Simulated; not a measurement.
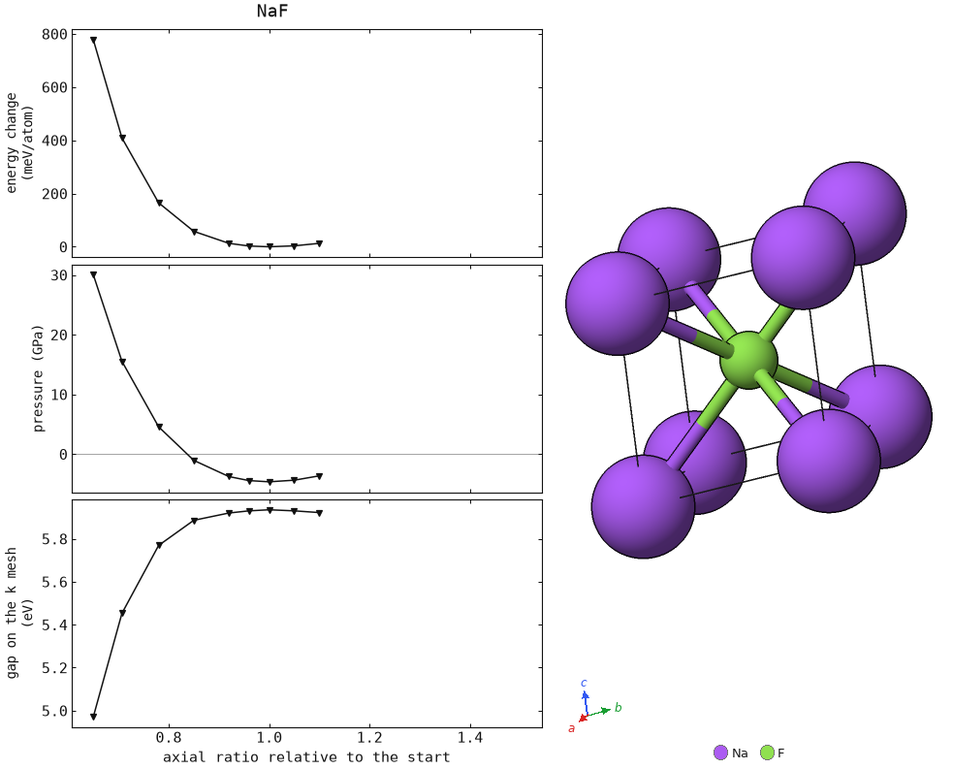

The plot gives the computed energy change, pressure and gap on the k mesh against relative axial ratio for NaF, space group Fm-3m (No. 225). The cell is drawn beside the plot.

Structure:
```yaml
crystal:
  lattice:
    - [0.00000, 2.32330, 2.32330]
    - [2.32330, 0.00000, 2.32330]
    - [2.32330, 2.32330, 0.00000]
  atoms:
    - { symbol: Na, position: [0.00000, 0.00000, 0.00000] }
    - { symbol: F, position: [0.50000, 0.50000, 0.50000] }
```

Computed with an electronic-structure code: deformation of a crystal at fixed volume, lengths along the axis scaled against those across it, fractional coordinates fixed, by plane-wave density functional theory with PAW datasets, free energies less that of the undisturbed cell, pressure positive in compression; scalar-relativistic. Level: LDA, no spin polarisation.

- wave cutoff: 420 eV
- k mesh: 10×10×10
- occupations: Gaussian
- smearing width: 0.05 eV
- k shift: (0, 0, 0) (mesh steps)
- start: as given
- path: tetragonal
- axis direction: (0, 0, 1) (Cartesian unit vector)

The points at relative axial ratio 1.200, 1.300, 1.414 and 1.500 are left out of the plot. What values does the calculation give there?

```tsv
axial ratio relative to the start	energy change (meV/atom)	pressure (GPa)	gap on the k mesh (eV)
1.200	44	-1.1	5.882
1.300	90	2.4	5.814
1.414	160	7.3	5.708
1.500	226	11.6	5.611
```

Caveats: reference crystal is not relaxed.

Run times: 13 of the runs behind this (LDA single point; inputs of 2 atoms) took 0.56 to 0.97 s of wall time each (median 0.89 s), on one thread (processor not recorded). Launch command: `dft run input.yaml --threads 1 --pin off --max-ram 1228MiB --backend cpu --events-out ev --progress --plain --runs-dir out`. The program was a development build.
